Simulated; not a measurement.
**Te$_{31}$W$_{17}$ (cell with a defect): density, localisation and related maps**

```
CELL_PARAMETERS angstrom
7.01867 -12.15670 0.00000
-14.03735 0.00000 0.00000
0.00000 0.00000 -17.35043
ATOMIC_POSITIONS crystal
W 0.58333 0.66667 0.08765
Te 0.33665 0.66703 0.10547
Te 0.08336 0.66671 0.10677
Te 0.83039 0.66703 0.10547
Te 0.58297 0.41961 0.10547
Te 0.33665 0.41961 0.10547
Te 0.08480 0.41740 0.10634
Te 0.83260 0.41740 0.10634
Te 0.58329 0.16664 0.10677
Te 0.33322 0.16645 0.10659
Te 0.08336 0.16664 0.10677
Te 0.83260 0.16520 0.10634
Te 0.58297 0.91335 0.10547
Te 0.33322 0.91678 0.10659
Te 0.08355 0.91678 0.10659
Te 0.83039 0.91335 0.10547
Te 0.58333 0.66667 0.88396
Te 0.33160 0.66594 0.89375
Te 0.08314 0.66629 0.89611
Te 0.83434 0.66594 0.89375
Te 0.58406 0.41566 0.89375
Te 0.33160 0.41566 0.89375
Te 0.08297 0.41649 0.89601
Te 0.83351 0.41649 0.89601
Te 0.58371 0.16686 0.89611
Te 0.33330 0.16660 0.89591
Te 0.08314 0.16686 0.89611
Te 0.83351 0.16703 0.89601
Te 0.58406 0.91840 0.89375
Te 0.33330 0.91670 0.89591
Te 0.08340 0.91670 0.89591
Te 0.83434 0.91840 0.89375
W 0.74236 0.74618 0.99916
W 0.50382 0.74618 0.99916
W 0.24988 0.75070 0.00111
W 0.00082 0.75070 0.00111
W 0.74959 0.50041 0.00003
W 0.50382 0.50764 0.99916
W 0.25082 0.50041 0.00003
W 0.99999 0.49998 0.00153
W 0.75002 0.25001 0.00153
W 0.49930 0.24918 0.00111
W 0.24988 0.24918 0.00111
W 0.99999 0.25001 0.00153
W 0.74959 0.99918 0.00003
W 0.49930 0.00012 0.00111
W 0.25000 0.00000 0.00108
W 0.00082 0.00012 0.00111
```

Method: DFT PBE+D3(BJ), scalar-relativistic, plane waves, PAW.

Core electrons are frozen (PAW), and the valence fields are smoothed inside the atomic spheres.

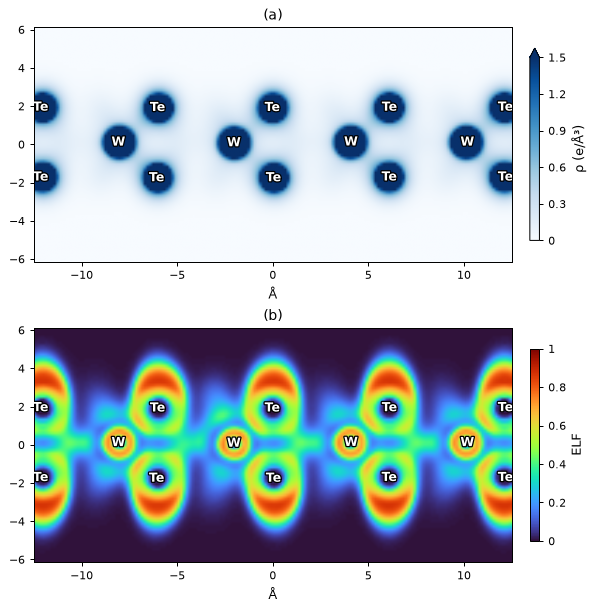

Figure 1. (a) valence charge density (pseudo); (b) electron localisation function on the (110) plane of the calculation cell, a cut from vacuum to vacuum.

Q: Read the bonding off the picture.

A: The section cuts through Te and W sites. Te–W (2.72 Å): ρ is about 0.48 e/Å³ halfway; the ELF is about 0.60 at the midpoint. Te–W (2.75 Å): ρ at the midpoint is about 0.45 e/Å³; the ELF peaks at about 0.65 in the valence shell of Te, 1.2 Å from its nucleus, and is about 0.60 at the midpoint. The density dies away to nearly zero in the vacuum. The features right at W lie inside the PAW spheres, where the map follows smoothed inner orbitals and isn't to be read closely.

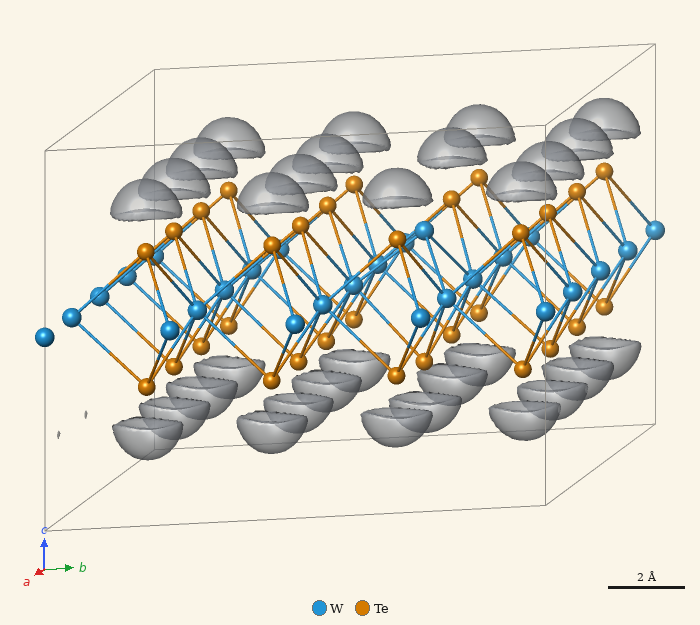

Figure 2. Isosurface of the electron localisation function at 0.75 (grey), seen slightly off an axis. Only the valence region is drawn (cores and ρ < 0.01 e/Å³ removed). Sticks mark near contacts.

Q: Describe the localisation domains.

A: At this value the surface marks out 31 lobes on Te, pointing away from the bonds (lone pairs), counted in one cell of 48 atoms. Counts are for one cell; the picture repeats the cell along the surface. Along the contacts the grid gives the following. W–W (2.47 Å): the ELF reaches about 0.55 near the midpoint.

Time and hardware: the PBE+D3(BJ) relaxation behind this (48 atoms in its input) needed 9.7 min of wall time on 4 threads of Intel Xeon 6975P-C (Granite Rapids), with a peak memory of 7.5 GiB. Command: `dft run input.yaml --threads 4 --pin off --max-ram 10240MiB --backend cpu --events-out ev --progress --plain --runs-dir out`. The host was shared, so the time is rough. The program was a development build.
